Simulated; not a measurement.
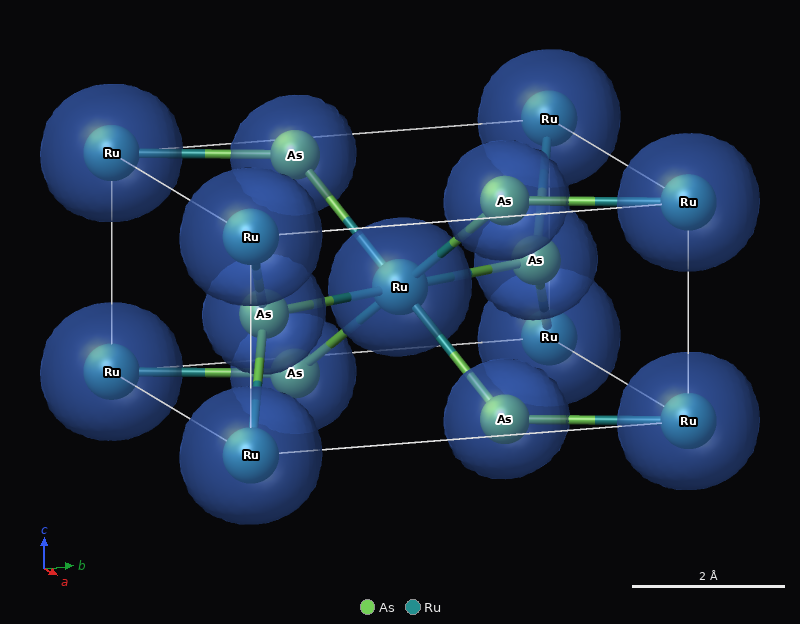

As2Ru. Isosurface of the valence pseudo-density at 1 e/Å³ (blue), seen slightly off an axis. Sticks mark near contacts.

Space group Pnnm; computed without spin polarisation.

All numbers below come from DFT LDA, scalar-relativistic, plane waves, PAW.

The calculation's input:

```
crystal:
  lattice:
    - [5.3936146496, 0.0, 0.0]
    - [0.0, 6.1265916194, 0.0]
    - [0.0, 0.0, 2.9533515103]
  atoms:
    - { symbol: As, position: [0.1709507279, 0.3648705583, 0.0] }
    - { symbol: As, position: [0.8290492721, 0.6351294417, 0.0] }
    - { symbol: As, position: [0.6709507279, 0.1351294417, 0.5] }
    - { symbol: As, position: [0.3290492721, 0.8648705583, 0.5] }
    - { symbol: Ru, position: [0.0, 0.0, 0.0] }
    - { symbol: Ru, position: [0.5, 0.5, 0.5] }
basis:
  ecutwfc: 420
kpoints:
  mp_grid: { grid: [8, 6, 12] }
hamiltonian:
  xc: lda
scf:
  occupations: { method: gaussian, width: 0.02 }
output:
  forces: true
  stress: true
  eigenvalues: true
  write_density: true
  write_potential: true
  elf: true
  volumetric_format: npy
relax:
  adjacent_minimum: "off"
  f_tol: 0.01
  max_steps: 60
  cell: { stress_tol: 0.1 }
```

Launched as:

```sh
dft run input.yaml --threads 1 --pin off --max-ram 2560MiB --backend cpu --events-out ev --progress --plain --runs-dir out
```

Below, planes, directions and counts refer to the conventional cell (a = 5.39 Å, b = 6.13 Å, c = 2.95 Å, α = 90.00°, β = 90.00°, γ = 90.00°).

**Which contacts does the surface bridge?**

At this value the density breaks into separate islands; it holds about 70 % of the electrons treated as valence (semicore included). It bridges none of the near contacts. It is pinched off along the sampled As–Ru (2.42 Å) and As–As (2.48 Å) contacts. On the grid the lowest density along these lines, outside the cores, is 0.59 e/Å³ (As–Ru, 2.42 Å) and 0.55 e/Å³ (As–As, 2.48 Å).

**Metal or insulator at this level of theory?**

It is gapped, with a Kohn–Sham gap of 0.43 eV on the k-point mesh, an upper bound to the gap of this method.

The LDA cell relaxation behind this (6 atoms in its input) took 3.9 min of wall time on one thread of Arm Neoverse V1, with a peak memory of 0.75 GiB. The host was shared with other jobs. The program was a development build.
